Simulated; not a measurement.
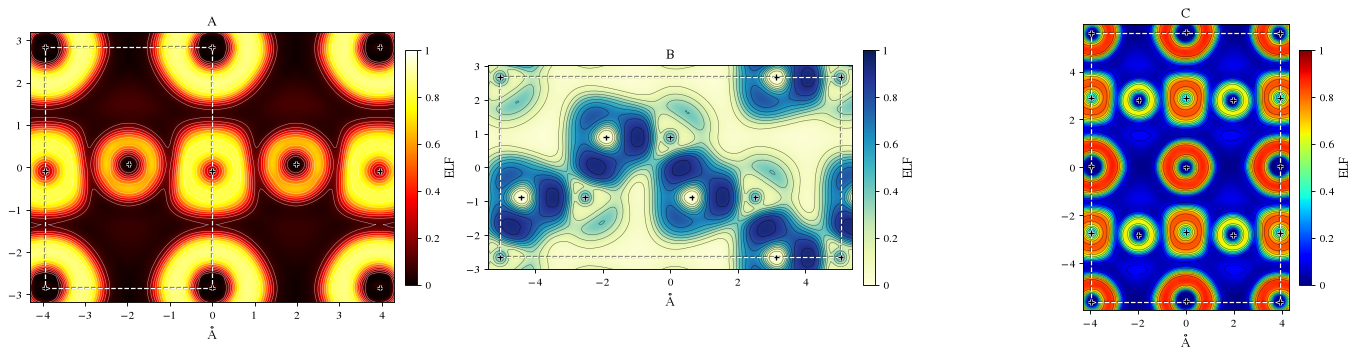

The ELF of 3 systems, each on a plane through atoms (crosses mark nuclei in the plane).

These are results of DFT PBEsol, scalar-relativistic, plane waves, PAW, not measurements.

System 1: SiC, the (110) plane of the conventional cell. Space group P6₃mc; a structure from a database of computed crystals, not necessarily the ambient phase.

System 2: Ba3SrTi4O12, the (011̄) plane of the conventional cell. Space group I4mm; a generated structure, not necessarily the stable one; computed without spin polarisation.

```xyz
40
Lattice="7.8794 0.0000 0.0000 0.0000 7.8794 0.0000 0.0000 0.0000 8.0095" Properties=species:S:1:pos:R:3 pbc="T T T"
Sr    0.0000    0.0000    7.9558
Sr    3.9397    3.9397    3.9510
Ba    0.0000    0.0000    4.0086
Ba    3.9397    3.9397    0.0038
Ba    0.0000    3.9397    0.0005
Ba    3.9397    0.0000    4.0052
Ba    3.9397    0.0000    0.0005
Ba    0.0000    3.9397    4.0052
Ti    1.9653    1.9653    1.9476
Ti    5.9050    5.9050    5.9524
Ti    1.9743    1.9743    5.9524
Ti    5.9140    5.9140    1.9476
Ti    1.9653    5.9140    1.9476
Ti    5.9050    1.9743    5.9524
Ti    5.9140    1.9653    1.9476
Ti    1.9743    5.9050    5.9524
O     1.9480    1.9480    0.0964
O     5.8877    5.8877    4.1011
O     1.9917    1.9917    4.1011
O     5.9313    5.9313    0.0964
O     1.9480    5.9313    0.0964
O     5.8877    1.9917    4.1011
O     5.9313    1.9480    0.0964
O     1.9917    5.8877    4.1011
O     1.9635    0.0000    2.0675
O     5.9031    3.9397    6.0723
O     1.9517    0.0000    6.0848
O     5.8914    3.9397    2.0801
O     1.9880    3.9397    2.0801
O     5.9276    0.0000    6.0848
O     5.9159    0.0000    2.0675
O     1.9762    3.9397    6.0723
O     0.0000    1.9635    2.0675
O     3.9397    5.9031    6.0723
O     0.0000    1.9517    6.0848
O     3.9397    5.8914    2.0801
O     0.0000    5.9159    2.0675
O     3.9397    1.9762    6.0723
O     3.9397    1.9880    2.0801
O     0.0000    5.9276    6.0848
```

System 3: BaTiO3, the (010) plane of the conventional cell. Space group Amm2; computed without spin polarisation.

Question: Which map belongs to which system?

Answer: Panel A is system 3, BaTiO3: the plane holds Ba, Ti and O. Ba–O (2.75 Å): the ELF is about 0.15 at the midpoint; a largely ionic contact. Panel B is system 1, SiC: the plane holds Si and C. Si–C (1.88 Å): the ELF peaks at about 0.95 between the atoms: a covalent bond. Panel C is system 2, Ba3SrTi4O12: the plane holds Sr, Ba, Ti and O. Sr–O (2.70 Å): the ELF is about 0.05 at the midpoint: a closed-shell, largely ionic contact.

Cost: 3 timed runs behind this (PBEsol cell relaxation; inputs of 5 to 20 atoms) took 11 s to 2.4 min of wall time each, on 4 threads of Intel Xeon 6975P-C (Granite Rapids) or Intel Xeon at 2.6 GHz (Ice Lake). Launch command: `dft run input.yaml --threads 4 --pin off --max-ram 10240MiB --backend cpu --events-out ev --progress --plain --runs-dir out`. The hosts were shared, so the times are rough. The program was a development build.
